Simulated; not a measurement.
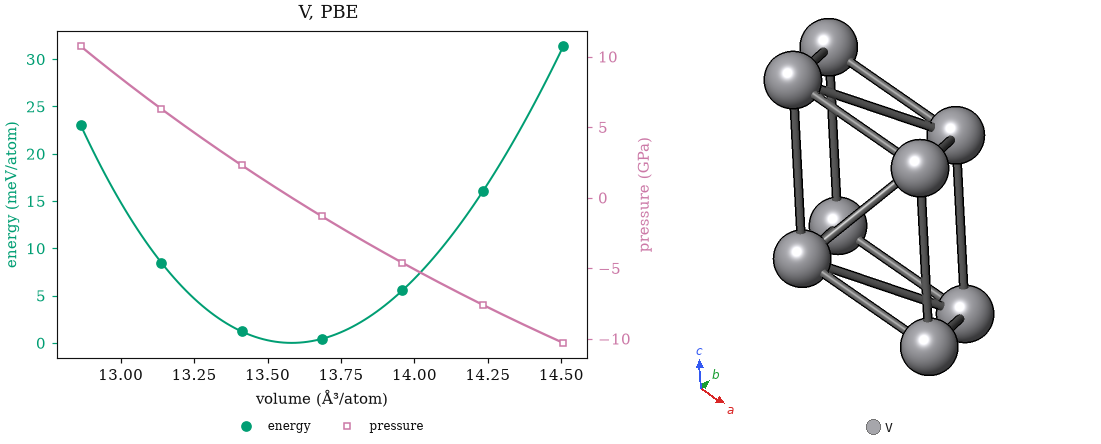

Plotted: energy and pressure against volume for V, space group P-1 (No. 2). The conventional cell is drawn beside the plot.

The given structure:
```yaml
crystal:
  lattice:
    - [-1.37772, 1.64119, 1.64793]
    - [1.50498, -1.49126, 1.62526]
    - [1.27255, 1.38609, -1.49800]
  atoms:
    - { symbol: V, position: [0.00000, 0.00000, 0.00000] }
```

Method: all-electron LAPW DFT, collinear spins; energies at scaled volumes of the given cell, shape and fractions fixed, counted from the fit's minimum, third-order Birch-Murnaghan fit. Level: PBE, collinear spin.

- k mesh: 11×12×13
- occupations: Fermi–Dirac
- smearing width: 0.05 eV
- potentials: all electron LAPW, scalar relativistic
- program settings: basis error eV/atom 0.0005

### Give the fitted equation-of-state parameters.

A third-order Birch–Murnaghan fit gives V0 = 13.58 Å³/atom, B0 = 178 GPa and B′ = 3.9.

### How does the pressure vary with volume?

It falls from 10.73 GPa at volume 12.86 Å³/atom to −10.30 GPa at 14.51 Å³/atom, and changes sign near 13.58 Å³/atom.

Note: the program warns: seeded moment not kept; the atomic fractions, and in a volume scan the shape, are frozen while scaling, which makes layered, chain and framework solids too stiff.

The computed values:

```json
{"volume (Å³/atom)": "12.86", "energy (meV/atom)": "22.99", "pressure (GPa)": "10.73"}
{"volume (Å³/atom)": "13.14", "energy (meV/atom)": "8.50", "pressure (GPa)": "6.30"}
{"volume (Å³/atom)": "13.41", "energy (meV/atom)": "1.21", "pressure (GPa)": "2.30"}
{"volume (Å³/atom)": "13.69", "energy (meV/atom)": "0.42", "pressure (GPa)": "-1.33"}
{"volume (Å³/atom)": "13.96", "energy (meV/atom)": "5.56", "pressure (GPa)": "-4.62"}
{"volume (Å³/atom)": "14.23", "energy (meV/atom)": "16.04", "pressure (GPa)": "-7.60"}
{"volume (Å³/atom)": "14.51", "energy (meV/atom)": "31.36", "pressure (GPa)": "-10.30"}
```

Time and hardware: a run of the PBE equation of state behind this took 24 min of wall time on 2 threads of Intel Xeon at 2.5 GHz (Skylake/Cascade Lake). The host was shared, and the program was a development build.
